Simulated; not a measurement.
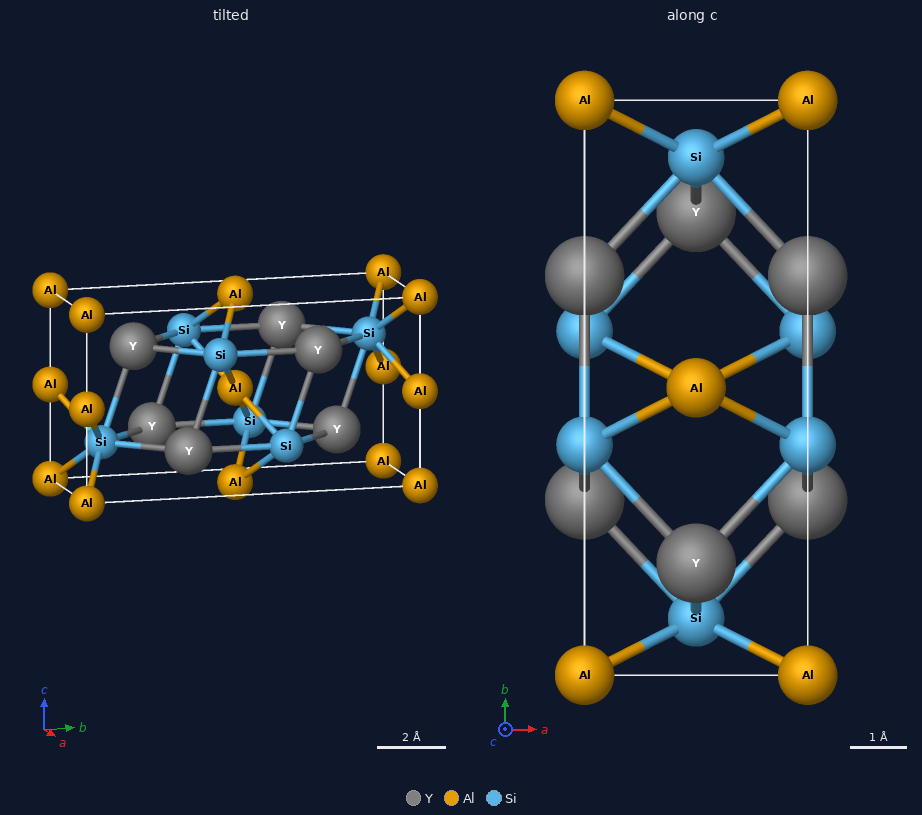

A ball-and-stick rendering, viewed slightly off an axis and along the c axis. One conventional unit cell is framed, with atoms on its boundary repeated.

YAlSi, space group Cmcm (No. 63), a = 4.005 Å, b = 10.315 Å, c = 5.723 Å, α = 90.00°, β = 90.00°, γ = 90.00°. The model was built from a structure as deposited in the Crystallography Open Database. Earlier steps of the study may have refined or changed the cell and positions. It went into a calculation with the program.

This one geometry was computed with an electronic-structure code (DFT, plane waves, PAW) at four levels of theory: PBE with spin-orbit coupling, PBE, PBEsol and r2SCAN.

Question: Which level gives the highest pressure at this volume, and what does that say about its equilibrium volume?

Answer: Highest: PBE with spin-orbit coupling (0.0 GPa), PBE (0.0 GPa) and r2SCAN (-0.5 GPa), which points to the largest equilibrium volume. Lowest, with the smallest volume: PBEsol (-2.5 GPa). Levels within 0.5 GPa of each other can't be told apart.

Question: How does the band gap change with the level of theory?

Answer: All levels give a metal.

Question: Collect the results in a table.

Answer:
| level | cutoff (eV) | k-mesh of the run's cell | gap (eV) | pressure (GPa) |
| --- | --- | --- | --- | --- |
| PBE with spin-orbit coupling | 420 | 10×10×6 | metal | 0.0 |
| PBE | 420 | 10×10×6 | metal | 0.0 |
| PBEsol | 420 | 10×10×6 | metal | -2.5 |
| r2SCAN | 500 | 10×10×6 | metal | -0.5 |

Gaps are taken on the k-mesh or band path of each run.

Wall time of the runs with 6 atoms in the input: PBEsol single point, 2.3 min; PBE single point, 2.3 min; PBE single point with spin-orbit coupling, 3.1 min; r2SCAN single point, 3.5 min. They ran on one thread of Intel Xeon Platinum 8124M (Skylake/Cascade Lake). Each time covers all that its run computed. The hosts were shared, so the times are rough. The program was a development build.
